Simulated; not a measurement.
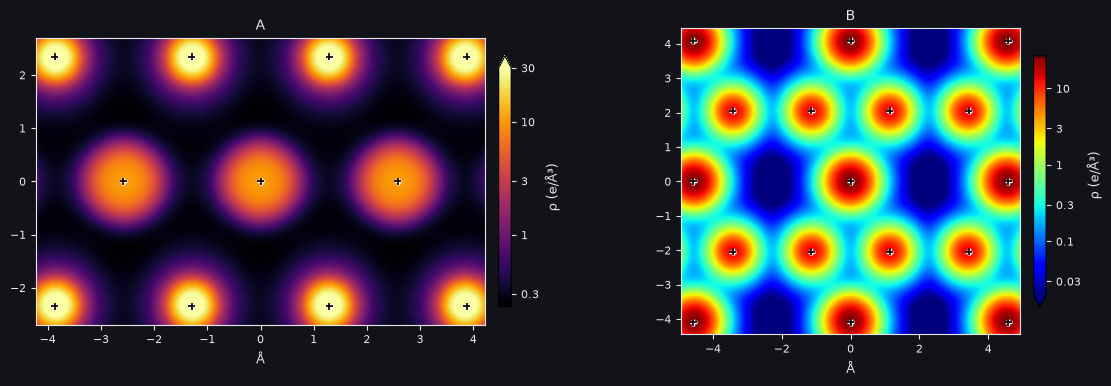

The valence charge density (pseudo) of 2 systems, each on a plane through atoms (crosses mark nuclei in the plane).

The calculation used an electronic-structure code, DFT PBEsol, scalar-relativistic, plane waves, PAW.

System 1: TiGa, the (011) plane of the conventional cell. Space group P4/mmm; a structure from a database of computed crystals, not necessarily the ambient phase; computed pressure about 25 GPa in this cell; computed without spin polarisation.

System 2: CdF2, the (011) plane of the conventional cell. Space group Fmmm; changed on purpose from its base cell (strain +e along x and -e along y -0.0300, strain +e along z and -e/2 along x and y -0.1500); computed pressure about 2 GPa in this cell.

```yaml
crystal:
  lattice:
    - [0.00000, 0.00000, 4.57652]
    - [-5.62643, 0.00000, 0.00000]
    - [0.00000, -5.94948, 0.00000]
  atoms:
    - { symbol: Cd, position: [0.00000, 0.50000, 0.50000] }
    - { symbol: Cd, position: [0.00000, 0.00000, 0.00000] }
    - { symbol: Cd, position: [0.50000, 0.00000, 0.50000] }
    - { symbol: Cd, position: [0.50000, 0.50000, 0.00000] }
    - { symbol: F, position: [0.25000, 0.75000, 0.75000] }
    - { symbol: F, position: [0.25000, 0.25000, 0.25000] }
    - { symbol: F, position: [0.75000, 0.25000, 0.75000] }
    - { symbol: F, position: [0.75000, 0.75000, 0.25000] }
    - { symbol: F, position: [0.25000, 0.25000, 0.75000] }
    - { symbol: F, position: [0.25000, 0.75000, 0.25000] }
    - { symbol: F, position: [0.75000, 0.75000, 0.75000] }
    - { symbol: F, position: [0.75000, 0.25000, 0.25000] }
```

Question: Match each panel to its system.

Answer: Panel A is system 1, TiGa: the plane holds Ti and Ga. Ti–Ti (2.58 Å): ρ at the midpoint is about 0.32 e/Å³. Panel B is system 2, CdF2: the plane holds Cd and F. Cd–F (2.35 Å): ρ is about 0.31 e/Å³ halfway.

Of two timed runs behind this (PBEsol single point; inputs of 2 to 3 atoms), the shorter took 6.1 s of wall time and the longer 13 s, on one thread of Arm Neoverse V1. Launch command: `dft run input.yaml --threads 1 --pin off --max-ram 2048MiB --backend cpu --events-out ev --progress --plain --runs-dir out`. The hosts were shared with other jobs. The program was a development build.
